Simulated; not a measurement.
System LiMnO2 (space group Pmmn, No. 59); source of the atomic positions: coordinates from a relaxation with DFT, PAW plane waves, r2scan.

```
Li Mn O
1.0
     2.79841    0.00000    0.00000
     0.00000    4.64554    0.00000
     0.00000    0.00000    5.69488
Li Mn O
2 2 4
Cartesian
  0.0000 0.0000 0.6773
  1.3992 2.3228 5.0176
  0.0000 0.0000 3.6153
  1.3992 2.3228 2.0796
  0.0000 2.3228 0.7991
  1.3992 0.0000 4.8957
  0.0000 2.3228 3.4184
  1.3992 0.0000 2.2764
```

Bonds are taken as Li–O below 2.6 Å and Mn–O below 2.6 Å. Simplification: prune 0- and 1-connected atoms, fold 2-connected ones into links.

What net does this leave?

The result is a uninodal 6-connected, three-periodic net: Li, Mn and O are 6-connected nodes. It is the pcu net, known from NaCl, ReO3 and the B-X framework of perovskite. It is a single net, without interpenetration.

```csv
node,links,point symbol,coordination sequence
"Li, Mn and O",6,4¹²·6³,6 18 38 66
```

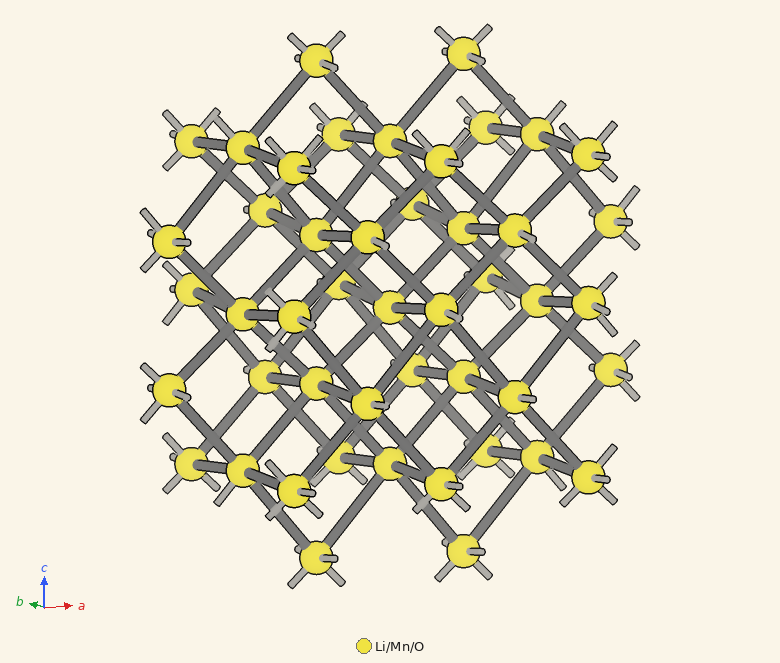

Nodes are coloured by topological kind. Edges to nodes outside the piece are drawn as stubs.

Cost: the run behind this (8 atoms in its input) needed 2.1 min of wall time on 2 threads of Intel Xeon Platinum 8488C (Sapphire Rapids), with a peak memory of 0.66 GiB. The host was shared, so the time is rough. The program was a development build.
